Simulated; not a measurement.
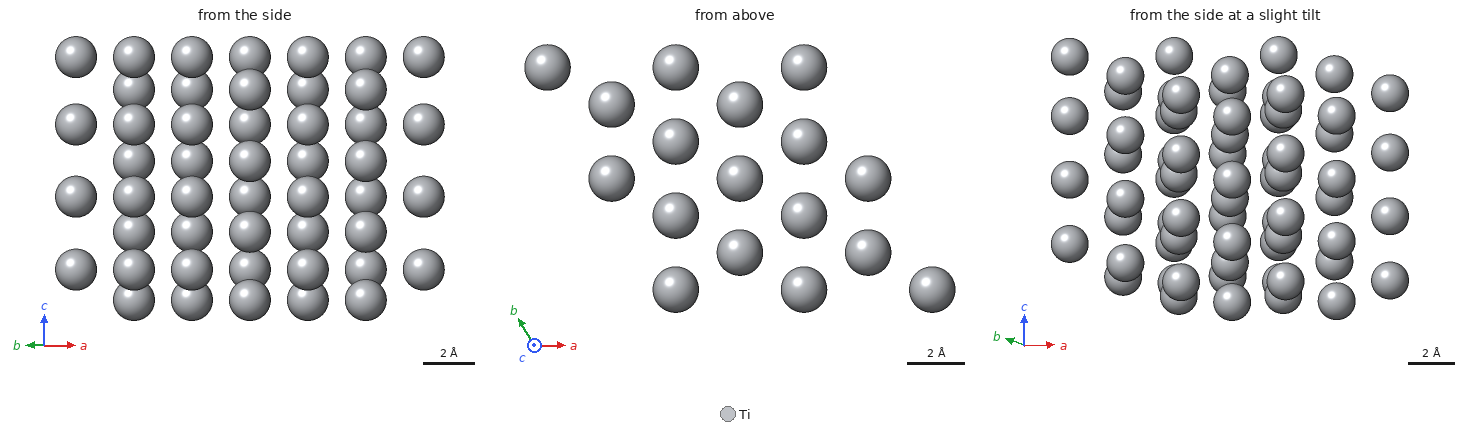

A spheres-only picture of a periodic slab, seen from the side, from above and from the side at a slight tilt. The surface normal points up in side views; the vacuum is left out. 2×2 cells are drawn in the plane, with atoms at the edges repeated.

The cell holds 12 Ti. The slab was cut from bulk Ti (P6/mmm).

**What is its extent along the surface normal?**

About 10 Å from the lowest to the highest atom.

**Count the planes and say what each contains, starting at the top.**

Eight planes: Ti / Ti / Ti / Ti / Ti / Ti / Ti / Ti.

**Give the Miller indices of the face.**

(0 0 1).

Setup: DFT PBE, scalar-relativistic, plane waves, PAW; a kinetic-energy cutoff of 420 eV, k-points on a 9×9×1 grid, Gaussian smearing of 0.1 eV, no spin polarisation.

**How large is the work function at the top and at the bottom?**

3.34 eV at the top and 3.61 eV at the bottom.

The model was built from a structure based on an entry of the Materials Project, from which, or from its relaxed cell, a slab was cut. The atoms were relaxed in a fixed cell with DFT PBE, scalar-relativistic, plane waves, PAW.

Timing: the PBE relaxation behind this (12 atoms in its input) took 5 min of wall time on one thread of Arm Neoverse V2, with a peak memory of 0.82 GiB. Launch command: `dft run input.yaml --threads 1 --pin off --max-ram 2560MiB --backend cpu --events-out ev --progress --plain --runs-dir out`. The host was shared, so the time is rough. The program was a development build.
